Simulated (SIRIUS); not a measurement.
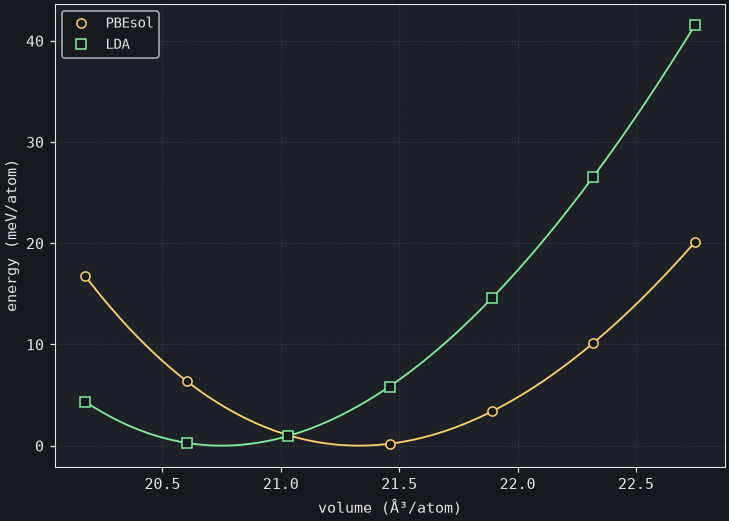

Energy against volume, with one curve for each functional, for Ga₂AsP (space group R3m).

The fitted equilibrium volumes, smallest first, are LDA 20.75, PBEsol 21.33 Å³/atom. The fitted bulk moduli, smallest first, are PBEsol 77.1, LDA 82.4 GPa.

Calculation (SIRIUS 7.12.0): all-electron LAPW DFT, no spin polarisation; energies at scaled volumes of the given cell, shape and fractions fixed, counted from the fit's minimum, third-order Birch-Murnaghan fit. All runs: no spin polarisation.

- k mesh: 8×8×8
- occupations: Fermi–Dirac
- smearing width: 0.05 eV
- potentials: all electron FP LAPW

Caveats: the atomic fractions, and in a volume scan the shape, are frozen while scaling, which makes layered, chain and framework solids too stiff.

Wall times with 4 atoms in the input: PBEsol equation of state, 41 min; LDA equation of state, 42 min. They ran on 2 threads of Arm Neoverse V1. Each time covers all that its run computed. The hosts were shared, so the times are rough.
